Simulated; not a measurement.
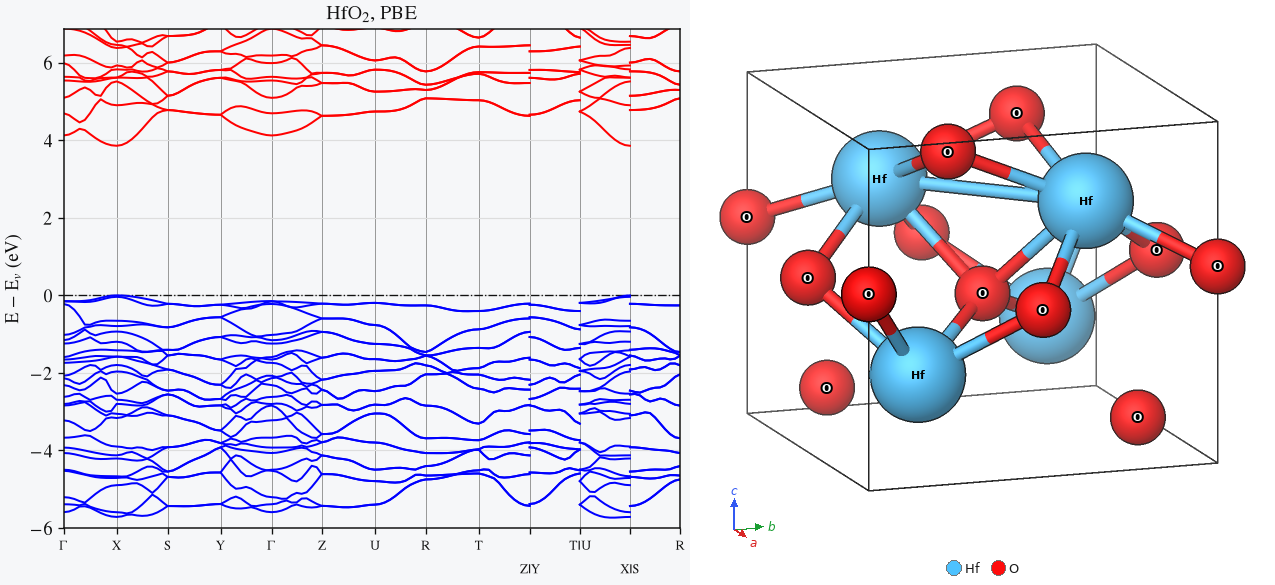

Band structure, beside the structure. Energies are counted from the top of the valence band.

Structure: HfO2, space group P2_12_12, 12 atoms in the cell; a = 5.08 Å, b = 5.16 Å, c = 4.89 Å, α = 90.00°, β = 90.00°, γ = 90.00°.

Method: PBE, built-in PAW, no spin polarisation, no spin-orbit coupling, 4×4×5 k mesh, 420 eV cutoff, Fermi-Dirac smearing of 0.05 eV.

Q: What does the band structure say about the gap?

A: A wide-gap semiconductor or insulator. The gap along this path is 3.86 eV and direct: both edges lie at X.

Q: How much do the top valence band and the lowest conduction band disperse along the path?

A: The top valence band spans 0.4 eV and the lowest conduction band 1.2 eV.

Q: How many bands meet at the valence-band top?

A: The top valence level at X is a single band, not degenerate (spin aside). The next level lies only 0.04 eV lower.

Spin-orbit coupling is left out, which matters for Hf. LDA, GGA and most meta-GGA functionals understate gaps. The cell is at 10 GPa in this functional. The usual form of HfO2 is monoclinic. In reduced coordinates of the cell that was run, X is (0, 0, 0.5), S is (0.5, 0, 0.5), Y is (0.5, 0, 0), Z is (0, 0.5, 0), U is (0, 0.5, 0.5), R is (0.5, 0.5, 0.5) and T is (0.5, 0.5, 0).

Cost: the PBE band structure behind this (12 atoms in its input) needed 58 s (wall time) on 4 threads of Arm Neoverse V1, with a peak memory of 1.1 GiB. The command was `dft run input.yaml --threads 4 --pin off --max-ram 11264MiB --backend cpu --events-out ev --progress --plain --runs-dir out`. The host was shared with other jobs. The program was a development build.
